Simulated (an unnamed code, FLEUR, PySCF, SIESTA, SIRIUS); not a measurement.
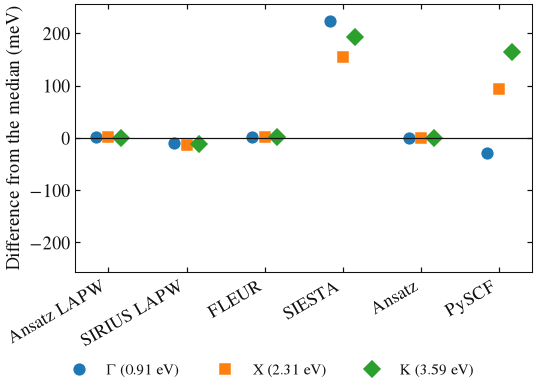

Lowest conduction level at each named k point, counted from the valence-band top at L, for rocksalt AgCl, space group Fm-3m, 2 atoms in the primitive cell; cubic a = 5.470 Å. Six runs by five programs used PBE (no spin polarisation, no spin-orbit coupling) on the same cell and 8×8×8 k mesh. The plot shows each result less the median of the plane-wave and all-electron runs, which the legend gives. The cell is at 4 GPa in the unnamed code.

Question: What spread should one expect between these programs?

Answer: The plane-wave and all-electron programs (unnamed code, FLEUR, unnamed-code LAPW and SIRIUS LAPW) agree within 16 meV at these points. SIESTA departs by up to +223 meV (at Γ) and PySCF departs by up to +163 meV (at K).

| program | kind | valence electrons | Γ (eV) | X (eV) | K (eV) |
| --- | --- | --- | --- | --- | --- |
| unnamed-code LAPW | all-electron | – | 0.907 | 2.308 | 3.593 |
| SIRIUS LAPW | all-electron | – | 0.897 | 2.293 | 3.580 |
| FLEUR | all-electron | – | 0.908 | 2.309 | 3.594 |
| SIESTA | local basis | 26 | 1.129 | 2.461 | 3.785 |
| unnamed code | plane waves | 26 | 0.905 | 2.306 | 3.592 |
| PySCF | local basis | 18 | 0.877 | 2.401 | 3.756 |

Settings. all-electron LAPW, Fermi-Dirac smearing of 0.05 eV (unnamed code). all-electron FP-LAPW, Fermi-Dirac smearing of 0.05 eV (SIRIUS). all-electron, Fermi-Dirac smearing of 0.05 eV (FLEUR MaX-R8.1 (later development tree)). PseudoDojo 0.4 standard (PBE files), Fermi-Dirac smearing of 0.05 eV (SIESTA 5.4.2). Unnamed-code PAW, 420 eV cutoff, Fermi-Dirac smearing of 0.05 eV (unnamed code). DZVP-MOLOPT-SR/GTH-PBE (potentials made for PBE), 8×8×8 k mesh in the self-consistent step, Fermi-Dirac smearing of 0.05 eV (PySCF).

LDA, GGA and most meta-GGA functionals understate gaps. SIESTA and PySCF: the basis of atomic orbitals isn't converged, which shifts gaps and empty levels.

Wall times with 2 atoms in the input: PBE single point in the unnamed code (2 runs), 1.4 to 3.1 s each on one thread. They ran on various Arm Neoverse and Intel Xeon processors. The times give a sense of scale. The hosts were shared, and the unnamed code was a development build.
